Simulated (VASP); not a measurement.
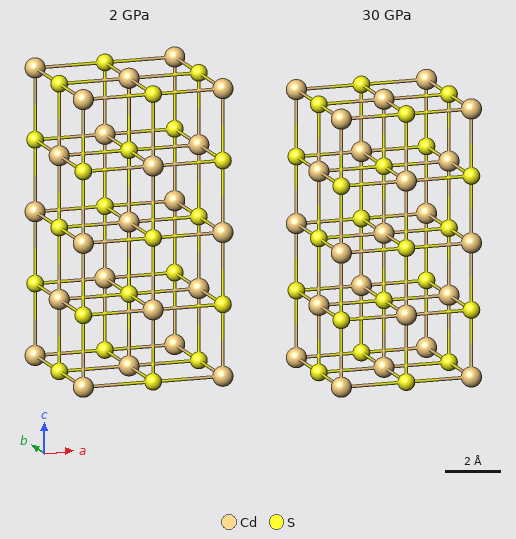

A crystal of CdS (set up in Fm-3m), relaxed (cell and atoms) at several target pressures. The picture shows the first and the last member. Style: ball-and-stick. Shown: the conventional cell (4 times the calculation's cell), repeated 1 × 1 × 2 with one cell outlined, slightly off an axis. Lengths and directions refer to the drawn axes.

Computed with VASP 6.6.1: PBE, VASP PAW PBE potentials, recommended. Settings: plane-wave cutoff 600 eV; k-point mesh 8 × 8 × 8; occupations fermi-dirac; smearing width 0.05 eV; no spin polarisation.

```
pressure (GPa)  volume (Å³/atom)  a (Å)
             2            20.303  5.456
             5                 ?      ?
            10            18.719  5.310
            20            17.398  5.182
            30            16.440  5.085
```

### Fill in the missing row.

A parabola through three neighbouring rows (2, 10, 20) gives, with Lagrange weights, (0.5208)(20.303) + (0.5625)(18.719) + (−0.0833)(17.398) = 19.654 Å³/atom. The calculation gives 19.627 Å³/atom (a = 5.395 Å). The estimate is 0.027 Å³/atom too high. From the first member to the last: Cd–S 2.728 → 2.543 Å.

The whole series:

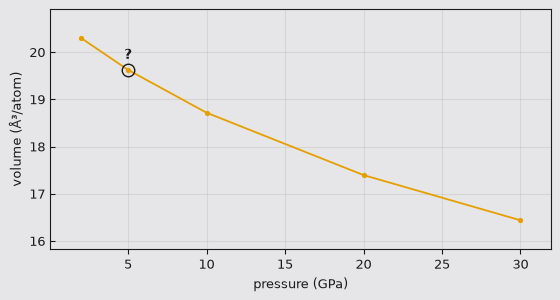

Run times: 5 timed runs behind this (PBE cell relaxation; inputs of 2 atoms) took 39 to 87 s of wall time each (median 68 s), on one MPI rank of Intel Xeon Platinum 8259CL (Skylake/Cascade Lake). Launch command: `mpirun -np 1 vasp_std > vasp.out`. The hosts were shared with other jobs.
